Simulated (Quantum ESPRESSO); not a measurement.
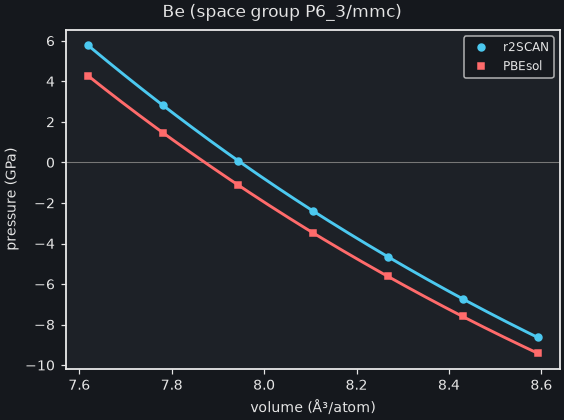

Plotted: pressure against volume, with one curve for each functional, for Be (space group P6_3/mmc).

Computed with Quantum ESPRESSO 7.5: plane-wave DFT, no spin polarisation; energies at scaled volumes of the given cell, shape and fractions fixed, counted from the fit's minimum, third-order Birch-Murnaghan fit. All runs: no spin polarisation.

```csv
setting,value
occupations,Fermi–Dirac
smearing width,0.05 eV
```

Settings that differ: r2SCAN: density cutoff 3810 eV, wave cutoff 952 eV, k mesh 10×10×6, potentials SG15-PBE-1.2; PBEsol: density cutoff 4900 eV, wave cutoff 612 eV, k mesh 13×13×8, potentials GBRV-1.5-PBEsol.

Order the curves by fitted equilibrium volume, smallest first.

PBEsol 7.877, r2SCAN 7.960 Å³/atom.

Order the curves by fitted bulk modulus, smallest first.

PBEsol 124.0, r2SCAN 126.6 GPa.

For r2SCAN: read off the course of the pressure.

It falls from 5.77 GPa at volume 7.6192 Å³/atom to −8.63 GPa at 8.5918 Å³/atom, and changes sign near 7.95 Å³/atom.

Keep in mind: coarse mesh (r2SCAN); potentials made for another functional (r2SCAN); the atomic fractions, and in a volume scan the shape, are frozen while scaling, which makes layered, chain and framework solids too stiff.

Wall time of the runs with 2 atoms in the input: PBEsol single point (7 runs), 2.9 to 3.1 s each; PBEsol equation of state, 21 s; r2SCAN single point (7 runs), 68 to 69 s each; r2SCAN equation of state, 8 min. They ran on 2 MPI ranks of Arm Neoverse V1. Launch command: `OMP_NUM_THREADS=1 mpirun -n 2 pw.x -nk 2 -in pw.in > pw.out`. Each time covers all that its run computed. The hosts were shared, so the times are rough.
